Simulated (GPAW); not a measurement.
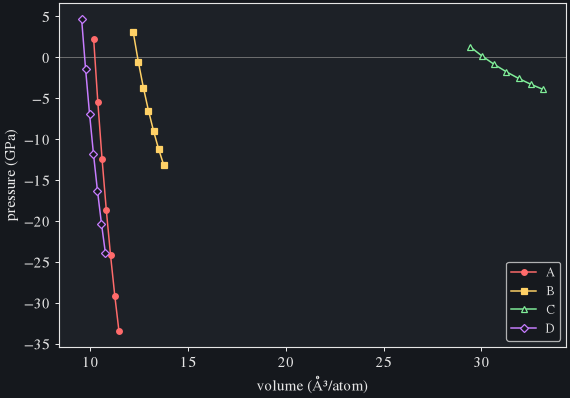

The plot gives the computed pressure against volume, with one curve for each compound, for CdO, SnTe, TaN and TiC (all in space group Fm-3m (No. 225)). The labels are replaced by letters.

How it was computed, with GPAW 26.7.0: PAW DFT in plane waves, on a grid or in atomic orbitals, no spin polarisation; energies at scaled volumes of the given cell, shape and fractions fixed, counted from the fit's minimum, third-order Birch-Murnaghan fit. Level: LDA.

occupations Fermi–Dirac; smearing width 0.05 eV; potentials GPAW PAW data sets (gpaw data 1.2.1).

> Which letter stands for which compound?

A: TaN; B: CdO; C: SnTe; D: TiC.

Run times: 4 timed runs behind this (LDA equation of state; inputs of 2 atoms) took 83 s to 2.5 min of wall time each, on one thread of Arm Neoverse V1. The hosts were shared with other jobs, which can slow a run.
